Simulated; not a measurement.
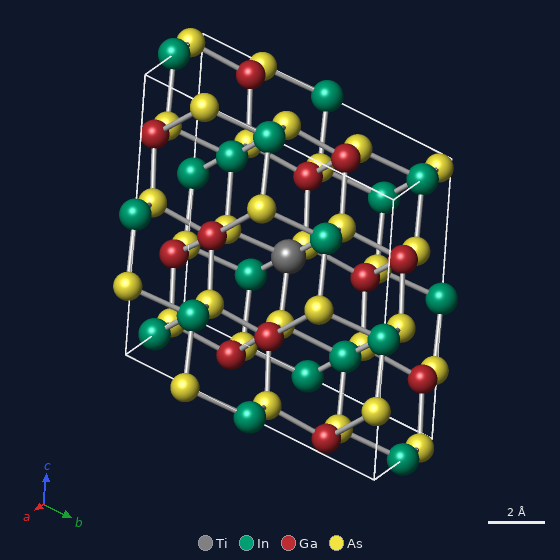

We look at a ball-and-stick model of the crystal slightly off an axis. The lines enclose the supercell; boundary atoms appear with their images. The host is InGaAs$_{2}$, in a cell of 32 sites, and the cell is neutral.

Q: What defect is present?

A: Titanium on an indium site (a substitutional impurity). It is bonded to four As in a distorted tetrahedral arrangement at about 2.5 Å.

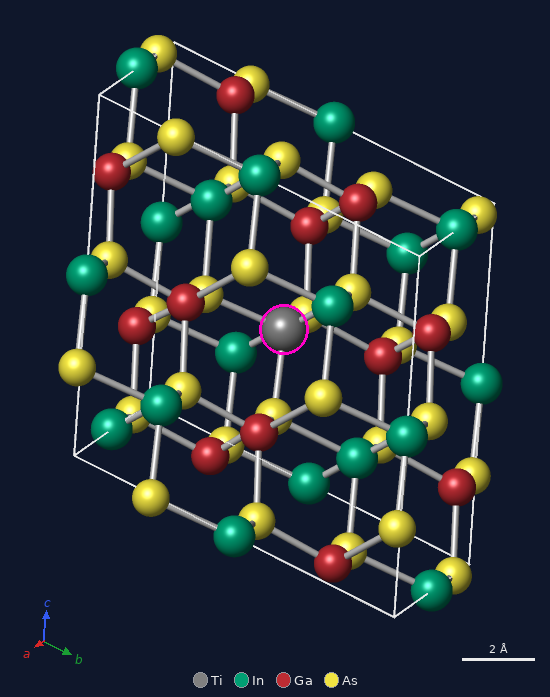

The same cell with a ring at the defect's site.

The atoms were relaxed in the host's cell with DFT PBE, scalar-relativistic, plane waves, PAW.

Time and hardware: the PBE relaxation behind this (32 atoms in its input) took 3.6 min of wall time on 4 threads of AMD EPYC 7B13 (Zen 3), with a peak memory of 4.8 GiB. The machine was shared, and the program was a development build.
